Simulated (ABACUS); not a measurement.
## Single-point calculation at one volume of an equation of state, with input and output: GaN (part 2 of 2)

The same run, continued: GaN (P6₃mc, 4 atoms in the cell); Kohn-Sham DFT of a periodic cell, PBE, PseudoDojo NC SR 0.5 PBE standard, no spin polarisation (ABACUS 3.10.1); cutoff 1360.57 eV, 9×9×5 k-mesh, fermi-dirac of 0.05 eV. The structure derives from an entry of the Crystallography Open Database. It belongs to a series of runs on one base structure; here: volume scaled by 0.94.

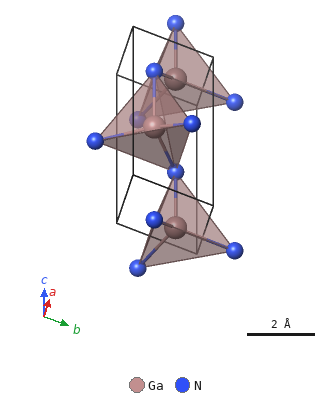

*The structure as given in the input (polyhedral view of the cell of the calculation, seen at an oblique angle; polyhedra are completed across the faces of the cell).*

Output, continued
```
----------------------------------------------------------
 E_KohnSham     -347.4881307105      -4727.8185650319
 E_Harris       -347.4491130157      -4727.2877020591
 E_Fermi        0.9546393688         12.9885349506
----------------------------------------------------------

 LCAO ALGORITHM --------------- ION=   1  ELEC=   5--------------------------------

 Density error is 0.000365888171666
----------------------------------------------------------
     Energy           Rydberg                 eV
----------------------------------------------------------
 E_KohnSham     -347.4881346432      -4727.8186185389
 E_Harris       -347.4784365588      -4727.6866693312
 E_Fermi        0.9544659145         12.9861749843
----------------------------------------------------------

 LCAO ALGORITHM --------------- ION=   1  ELEC=   6--------------------------------

 Density error is 0.000138730391603
----------------------------------------------------------
     Energy           Rydberg                 eV
----------------------------------------------------------
 E_KohnSham     -347.4881350090      -4727.8186235152
 E_Harris       -347.4870631042      -4727.8040395021
 E_Fermi        0.9545326972         12.9870836088
----------------------------------------------------------

 LCAO ALGORITHM --------------- ION=   1  ELEC=   7--------------------------------

 Density error is 1.76788580741e-05
----------------------------------------------------------
     Energy           Rydberg                 eV
----------------------------------------------------------
 E_KohnSham     -347.4881350319      -4727.8186238271
 E_Harris       -347.4881932660      -4727.8194161432
 E_Fermi        0.9545640388         12.9875100342
----------------------------------------------------------

 LCAO ALGORITHM --------------- ION=   1  ELEC=   8--------------------------------

 Density error is 7.32190779597e-07
----------------------------------------------------------
     Energy           Rydberg                 eV
----------------------------------------------------------
 E_KohnSham     -347.4881350325      -4727.8186238351
 E_Harris       -347.4881607235      -4727.8189733798
 E_Fermi        0.9545667600         12.9875470578
----------------------------------------------------------

 LCAO ALGORITHM --------------- ION=   1  ELEC=   9--------------------------------

 Density error is 2.80218121521e-07
----------------------------------------------------------
     Energy           Rydberg                 eV
----------------------------------------------------------
 E_KohnSham     -347.4881350325      -4727.8186238351
 E_Harris       -347.4881334112      -4727.8186017767
 E_Fermi        0.9545664928         12.9875434218
----------------------------------------------------------

 LCAO ALGORITHM --------------- ION=   1  ELEC=  10--------------------------------

 Density error is 5.12491791586e-08
----------------------------------------------------------
     Energy           Rydberg                 eV
----------------------------------------------------------
 E_KohnSham     -347.4881350325      -4727.8186238352
 E_KS(sigma->0) -347.4881350325      -4727.8186238352
 E_Harris       -347.4881327470      -4727.8185927394
 E_band         4.4241425736         60.1935477655
 E_one_elec     -96.8402231930       -1317.5788310172
 E_Hartree      84.7253599504        1152.7476604271
 E_xc           -96.4897818282       -1312.8108316399
 E_Ewald        -238.8834899617      -3250.1766216052
 E_entropy(-TS) -0.0000000000        -0.0000000000
 E_descf        0.0000000000         0.0000000000
 E_exx          0.0000000000         0.0000000000
 E_Fermi        0.9545664551         12.9875429086
----------------------------------------------------------

 charge density convergence is achieved
 final etot is -4727.8186238 eV
 EFERMI = 12.987542909 eV

 STATE ENERGY(eV) AND OCCUPATIONS    NSPIN == 1
 1/36 kpoint (Cartesian) = 0.0000 0.0000 0.0000 (1210 pws)
       1       -4.74194     0.00493827
       2       -3.65150     0.00493827
       3       -1.84042     0.00493827
       4       -1.81680     0.00493827
       5       -1.81680     0.00493827
       6       -1.74112     0.00493827
       7       -1.74112     0.00493827
       8       -1.51406     0.00493827
       9       -1.51406     0.00493827
      10       -1.39397     0.00493827
      11       -1.39397     0.00493827
      12     -0.0838903     0.00493827
      13        4.28875     0.00493827
      14        10.7093     0.00493827
      15        10.7093     0.00493827
      16        11.7900     0.00493827
      17        11.8532     0.00493827
      18        11.8532     0.00493827
      19        14.3074    1.69512e-14
      20        16.6151    1.53258e-34
      21        21.5025    5.41392e-77
      22        22.1854    6.34152e-83

 2/36 kpoint (Cartesian) = -0.11111 0.064150 0.0000 (1215 pws)
       1       -4.61278      0.0296296
       2       -3.61630      0.0296296
       3       -1.82336      0.0296296
       4       -1.79658      0.0296296
       5       -1.78253      0.0296296
       6       -1.72485      0.0296296
       7       -1.71267      0.0296296
       8       -1.52650      0.0296296
       9       -1.51522      0.0296296
      10       -1.41941      0.0296296
      11       -1.39071      0.0296296
      12     0.00948363      0.0296296
      13        4.47802      0.0296296
      14        9.81630      0.0296296
      15        10.4368      0.0296296
      16        10.9179      0.0296296
      17        11.6542      0.0296296
      18        11.7370      0.0296296
      19        15.1462    5.27406e-21
      20        17.3350    5.12737e-40
      21        21.0235    4.70617e-72
      22        21.4756    5.56679e-76

 3/36 kpoint (Cartesian) = -0.22222 0.12830 0.0000 (1216 pws)
       1       -4.27603      0.0296296
       2       -3.54091      0.0296296
       3       -1.78125      0.0296296
       4       -1.75623      0.0296296
       5       -1.69982      0.0296296
       6       -1.64013      0.0296296
       7       -1.61566      0.0296296
       8       -1.55467      0.0296296
       9       -1.50349      0.0296296
      10       -1.45336      0.0296296
      11       -1.38347      0.0296296
      12       0.254772      0.0296296
      13        5.00910      0.0296296
      14        8.02905      0.0296296
      15        9.35171      0.0296296
      16        9.83542      0.0296296
      17        11.2118      0.0296296
      18        11.4199      0.0296296
      19        16.3543    1.69046e-31
      20        18.2274    9.09296e-48
      21        19.7871    2.57849e-61
      22        20.8674    1.06788e-70

 4/36 kpoint (Cartesian) = -0.33333 0.19245 0.0000 (1203 pws)
       1       -3.91111      0.0296296
       2       -3.48024      0.0296296
       3       -1.76046      0.0296296
       4       -1.73408      0.0296296
       5       -1.64703      0.0296296
       6       -1.56404      0.0296296
       7       -1.55932      0.0296296
       8       -1.52021      0.0296296
       9       -1.45939      0.0296296
      10       -1.37443      0.0296296
      11       -1.14158      0.0296296
      12       0.518002      0.0296296
      13        5.57003      0.0296296
      14        6.57551      0.0296296
      15        7.82886      0.0296296
      16        9.24611      0.0296296
      17        10.4435      0.0296296
      18        11.0540      0.0296296
      19        17.1004    5.59416e-38
      20        18.0380    4.01943e-46
      21        18.7980    1.00547e-52
      22        20.8061    3.63768e-70

 5/36 kpoint (Cartesian) = -0.44444 0.25660 0.0000 (1208 pws)
       1       -3.70539      0.0296296
       2       -3.45511      0.0296296
       3       -1.76585      0.0296296
       4       -1.73174      0.0296296
       5       -1.62257      0.0296296
       6       -1.56883      0.0296296
       7       -1.51076      0.0296296
       8       -1.50006      0.0296296
       9       -1.41354      0.0296296
      10       -1.36560      0.0296296
      11      -0.435165      0.0296296
      12       0.452065      0.0296296
      13        5.13809      0.0296296
      14        6.45415      0.0296296
      15        7.19285      0.0296296
      16        8.89740      0.0296296
      17        9.58513      0.0296296
      18        10.8189      0.0296296
      19        17.1525    1.97431e-38
      20        17.8753    1.03949e-44
      21        18.2340    7.97281e-48
      22        21.0249    4.57014e-72

 6/36 kpoint (Cartesian) = -0.11111 0.19245 0.0000 (1207 pws)
       1       -4.37811      0.0296296
       2       -3.56163      0.0296296
       3       -1.78710      0.0296296
       4       -1.77121      0.0296296
       5       -1.71483      0.0296296
       6       -1.69898      0.0296296
       7       -1.63342      0.0296296
       8       -1.54406      0.0296296
       9       -1.51255      0.0296296
      10       -1.45299      0.0296296
      11       -1.38372      0.0296296
      12       0.180029      0.0296296
      13        4.83998      0.0296296
      14        8.71387      0.0296296
      15        9.39398      0.0296296
      16        10.2498      0.0296296
      17        11.3740      0.0296296
      18        11.3801      0.0296296
      19        16.1139    2.07146e-29
      20        18.3022    2.03892e-48
      21        20.4122    9.59737e-67
      22        20.4196    8.27598e-67

[... levels at 30 further k points ...]

 correction force for each atom along direction 1 is -0.00228852
 correction force for each atom along direction 2 is 0.00217087
 correction force for each atom along direction 3 is -3.48386e-06
------------------------------------------------------------------------------------------
 TOTAL-FORCE (eV/Angstrom)
------------------------------------------------------------------------------------------
                       Ga1         0.0000000000         0.0000000000        -0.1672356514
                       Ga2         0.0000000000         0.0000000000        -0.1672356514
                        N1         0.0000000000         0.0000000000         0.1672356514
                        N2         0.0000000000         0.0000000000         0.1672356514
------------------------------------------------------------------------------------------

----------------------------------------------------------------
 TOTAL-STRESS (KBAR)
----------------------------------------------------------------
       213.8087388597        -0.0000000000         0.0000000000
         0.0000000000       213.8087388597         0.0000000000
         0.0000000000         0.0000000000       240.4175421582
----------------------------------------------------------------
 TOTAL-PRESSURE: 222.678340 KBAR

 --------------------------------------------
 !FINAL_ETOT_IS -4727.8186238351572683 eV
 --------------------------------------------
```

Standard output
```
ABACUS v3.10.1

               Atomic-orbital Based Ab-initio Computation at UStc

%%%%%%%%%%%%%%%%%%%%%%%%%%%%%%%%%%%%%%%%%%%%%%%%%%%%%%%%%%%%%%%%%%%%%%%%%%%%%%%%%%%%%%%%%%%%%%%%%%%%%%%%%
 Warning: the number of valence electrons in pseudopotential > 3 for Ga: [Ar] 3d10 4s2 4p1
 Pseudopotentials with additional electrons can yield (more) accurate outcomes, but may be less efficient.
 If you're confident that your chosen pseudopotential is appropriate, you can safely ignore this warning.
%%%%%%%%%%%%%%%%%%%%%%%%%%%%%%%%%%%%%%%%%%%%%%%%%%%%%%%%%%%%%%%%%%%%%%%%%%%%%%%%%%%%%%%%%%%%%%%%%%%%%%%%%

 UNIFORM GRID DIM        : 40 * 40 * 64
 UNIFORM GRID DIM(BIG)   : 8 * 8 * 16
 ---------------------------------------------------------
 Self-consistent calculations for electrons
 ---------------------------------------------------------
 SPIN    KPOINTS         PROCESSORS  THREADS     NBASE
 1       36              4           4           126
 ---------------------------------------------------------
 Use Systematically Improvable Atomic bases
 ---------------------------------------------------------
 ELEMENT ORBITALS        NBASE       NATOM       XC
 Ga      3s3p3d1f-8au    34          2
 N       3s3p2d1f-6au    29          2
 ---------------------------------------------------------
 Initial plane wave basis and FFT box
 ---------------------------------------------------------
 -------------------------------------------
 SELF-CONSISTENT :
 -------------------------------------------
 START CHARGE      : atomic
 ITER       ETOT/eV          EDIFF/eV         DRHO
 GE1     -4.72210915e+03   0.00000000e+00   1.2176e-01
 GE2     -4.72667390e+03  -4.56475051e+00   7.3201e-02
 GE3     -4.72781020e+03  -1.13630102e+00   1.4672e-02
 GE4     -4.72781857e+03  -8.36351517e-03   1.7066e-03
 GE5     -4.72781862e+03  -5.35070666e-05   3.6589e-04
 GE6     -4.72781862e+03  -4.97623606e-06   1.3873e-04
 GE7     -4.72781862e+03  -3.11941667e-07   1.7679e-05
 GE8     -4.72781862e+03  -7.97601635e-09   7.3219e-07
 GE9     -4.72781862e+03  -5.56843961e-11   2.8022e-07
 GE10    -4.72781862e+03  -1.00541271e-11   5.1249e-08
----------------------------------------------------------------
 TOTAL-STRESS (KBAR)
----------------------------------------------------------------
       213.8087388597        -0.0000000000         0.0000000000
         0.0000000000       213.8087388597         0.0000000000
         0.0000000000         0.0000000000       240.4175421582
----------------------------------------------------------------
 TOTAL-PRESSURE: 222.678340 KBAR
```

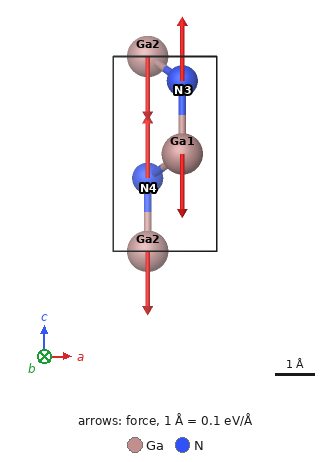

*Forces on the atoms as red arrows (ball-and-stick view of the cell of the calculation, along the b axis; atoms are numbered from 1 in the order of the input).*

The largest act on Ga1, Ga2 (0.17 eV/Å); N3, N4 (0.17 eV/Å). The geometry is not a stationary point of this energy.

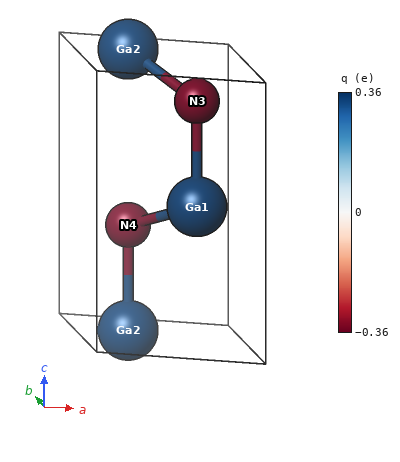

*Mulliken charges, as the colour of each atom (ball-and-stick view of the cell of the calculation, seen slightly off an axis; atoms are numbered from 1 in the order of the input).*

By element: Ga +0.34 to +0.35 and N −0.34 e.

This output came from the following input.

Input
```
INPUT_PARAMETERS
suffix              GaN
calculation         scf
basis_type          lcao
pseudo_dir          ./
orbital_dir         ./
latname             hexagonal
symmetry            1
dft_functional      pbe
ecutwfc             100
pseudo_rcut         10
nspin               1
nbands              22
ks_solver           genelpa
smearing_method     fd
smearing_sigma      0.00367493
scf_thr             1e-07
scf_nmax            100
mixing_type         broyden
mixing_beta         0.7
cal_force           1
cal_stress          1
out_mul             1
```

File STRU
```
ATOMIC_SPECIES
Ga 69.7230 Ga.upf
N 14.0070 N.upf

NUMERICAL_ORBITAL
Ga_confined-atom_8au_3s3p3d1f.orb
N_confined-atom_6au_3s3p2d1f.orb

LATTICE_CONSTANT
5.8866552858

LATTICE_PARAMETERS
1.6245283019

ATOMIC_POSITIONS
Direct

Ga
0.0
2
0.6666666667 0.3333333333 0.5000000000 1 1 1
0.3333333333 0.6666666667 0.0000000000 1 1 1

N
0.0
2
0.6666666667 0.3333333333 0.8750000000 1 1 1
0.3333333333 0.6666666667 0.3750000000 1 1 1
```

File KPT
```
K_POINTS
0
Gamma
9 9 5 0 0 0
```

Command:
```bash
OMP_NUM_THREADS=1 mpirun -np 4 abacus > log
```

Key numbers

```csv
quantity,value
outcome,converged
space group (tolerance 0.01 Å),P6₃mc (186)
electrons treated,36
free energy,−4727.8186 eV
Fermi energy,12.988 eV
gap on the k-point mesh,2.45 eV
pressure,22.27 GPa
largest force (length of the vector),0.167 eV/Å
hardware,"4 threads of AMD EPYC (Zen 5), 16 GiB of memory available, shared host"
```

Points of doubt noted for this run: home made orbitals. The cell is under a pressure of 22 GPa at this level, so it is not at its volume of zero pressure.
